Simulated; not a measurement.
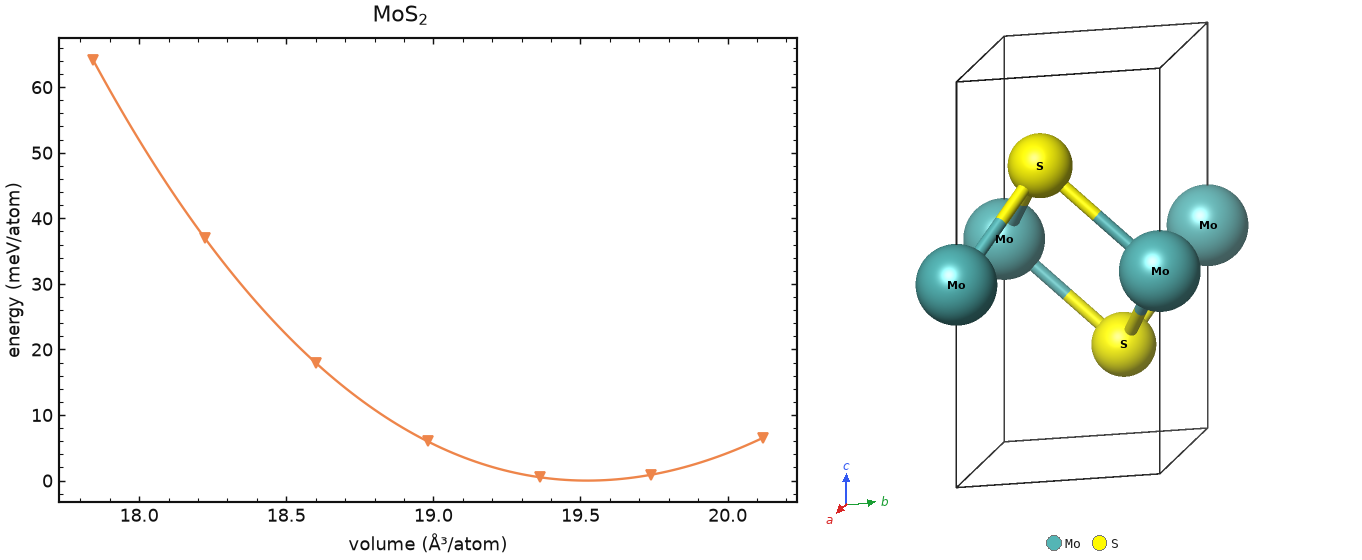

The picture above shows the energy against volume for MoS₂, space group P-3m1 (No. 164). The conventional cell is drawn beside the plot.

Starting cell:
```yaml
crystal:
  lattice:
    - [3.22746, 0.00000, 0.00000]
    - [-1.61373, 2.79507, 0.00000]
    - [0.00000, 0.00000, 6.31247]
  atoms:
    - { symbol: Mo, position: [0.00000, 0.00000, 0.50000] }
    - { symbol: S, position: [0.66667, 0.33333, 0.74468] }
    - { symbol: S, position: [0.33333, 0.66667, 0.25532] }
```

How it was computed, with an electronic-structure code: plane-wave DFT, no spin polarisation; energies at scaled volumes of the given cell, shape and fractions fixed, counted from the fit's minimum, third-order Birch-Murnaghan fit. Level: RPBE.

k mesh 9×9×4; occupations Fermi–Dirac; smearing width 0.05 eV; potentials built-in PAW; wave cutoff 420 eV; density cutoff 1680 eV.

From this curve and the settings, what does the calculation give for the pressure at the same points?

The pressure falls from 13.28 GPa at volume 17.84 Å³/atom to −3.41 GPa at 20.12 Å³/atom, and changes sign near 19.53 Å³/atom.

```
volume (Å³/atom)  pressure (GPa)
           17.84           13.28
           18.22            9.71
           18.60            6.51
           18.98            3.62
           19.36            1.03
           19.74           -1.31
           20.12           -3.41
```

Caveats: the functional was run on potentials made for another functional; the atomic fractions, and in a volume scan the shape, are frozen while scaling, which makes layered, chain and framework solids too stiff.

The RPBE equation of state behind this (3 atoms in its input) took 8.6 s (wall time) on 2 threads of Arm Neoverse V2. The host was shared, so the time is rough. The program was a development build.
